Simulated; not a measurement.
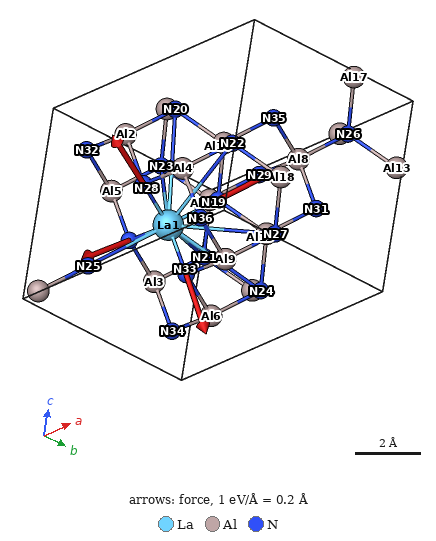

Starting geometry of a defect cell of composition LaAl17N18 with the computed forces as red arrows. The picture is a ball-and-stick view of the cell of the calculation (origin shifted), seen from a free direction.

Level of theory: DFT PBE, scalar-relativistic, plane waves, PAW. Settings: plane-wave cutoff 420 eV; k-point mesh 2 × 2 × 2; occupations gaussian; smearing width 0.02 eV; mesh shifted by (0.5, 0.5, 0.5); no spin polarisation; atoms relaxed in a fixed cell; force threshold 0.03 eV/Å; at most 40 steps.

**Is this structure relaxed? If not, where do the atoms go?**

It isn't relaxed: the largest force vector, on N atoms, is 11.58 eV/Å. The atoms end up moving mostly along the starting forces (cosine between the two patterns 0.92). The energy falls by 7.396 eV per cell of the calculation in 5 geometry steps. The largest force component goes from 11 to 0.013 eV/Å. An N atom moves most: 0.44 Å along [1 1 1]. By element the largest moves are N 0.44 Å, Al 0.13 Å, La 0.04 Å. The cell doesn't change. Among the contacts that change: La–N 1.915 → 2.315 Å, La–N 1.902 → 2.253 Å, Al–La 3.092 → 3.225 Å, Al–La 3.092 → 3.183 Å. Among the angles between lasting bonds that change: La–N–Al 110.7° → 100.6°, N–Al–N 108.2° → 98.6°, La–N–Al 108.2° → 98.6°. Cost: 14 s on 8 threads of Arm Neoverse V1, with other jobs on the host, peak memory 0.69 GiB.

Limits of the set-up: the periodic images lie only 7.4 Å apart, so the values are limited by the cell's size.
